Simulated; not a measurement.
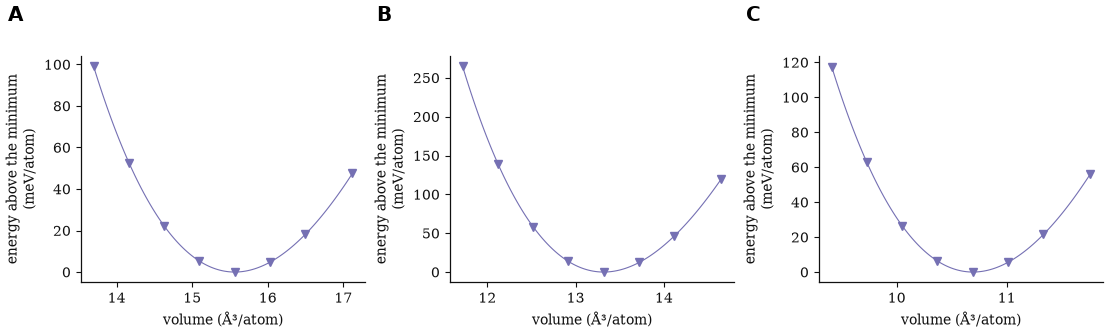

Each panel shows the energy above the minimum against volume for one of these solids: Al₃GaN₄, Pm (No. 6); Ru, P6_3/mmc (No. 194); TiAl₂, Cmmm (No. 65).

Calculation: third-order Birch-Murnaghan fit to density functional energies at scaled volumes of the given relaxed cell, shape and atoms relaxed at each volume (as far as symmetry leaves them free); energies count from the fitted minimum; plane waves with PAW datasets, Γ-centred k mesh. Level: PBEsol, no spin polarisation.

### Match the panels to the solids.

A is TiAl₂ (energy above the minimum from 0.0 meV/atom to 99.0 meV/atom, V0 15.56 Å³/atom, B0 115 GPa); B is Ru (energy above the minimum from 0.0 meV/atom to 264.7 meV/atom, V0 13.32 Å³/atom, B0 346 GPa); C is Al₃GaN₄ (energy above the minimum from 0.0 meV/atom to 117.6 meV/atom, V0 10.69 Å³/atom, B0 198 GPa).

For Ru, limits of the calculation: far from the equilibrium volume.

Run times: 24 of the runs behind this (inputs of 2 to 8 atoms) took 9.1 s to 2.7 min of wall time each (median 37 s), on 1 to 2 threads of various AMD EPYC, Arm Neoverse and Intel Xeon processors. The hosts were shared with other jobs. The program was a development build.
